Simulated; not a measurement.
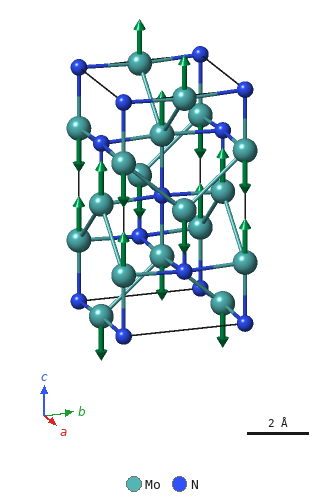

One vibrational mode of crystalline Mo₂N at the zone centre. The green arrows give the relative displacements of the atoms. A ball-and-stick model of the conventional cell (2 times the calculation's cell), seen from a free direction. Lengths and directions refer to the drawn axes.

Theory: DFT PBE, scalar-relativistic, plane waves, PAW. Set-up: plane-wave cutoff 420 eV; k-point mesh 16 × 16 × 16; occupations gaussian; smearing width 0.15 eV; no spin polarisation.

**Describe the mode and give its frequency.**

This is the B₂u mode at 26.6 meV, optical level 6 of 10, counted from below (1 lower level is imaginary, so the structure is unstable), silent by symmetry (neither infrared- nor Raman-active). The N atoms stay at rest; all motion is along c; atoms of one kind move against one another, with no net shift of their sublattice; it stretches short Mo–N bonds (2.09 Å).

The PBE phonon run behind this needed 8.3 min of wall time on 2 threads of AMD EPYC 7B13 (Zen 3), with a peak memory of 2.6 GiB. The host was shared, and the program was a development build.
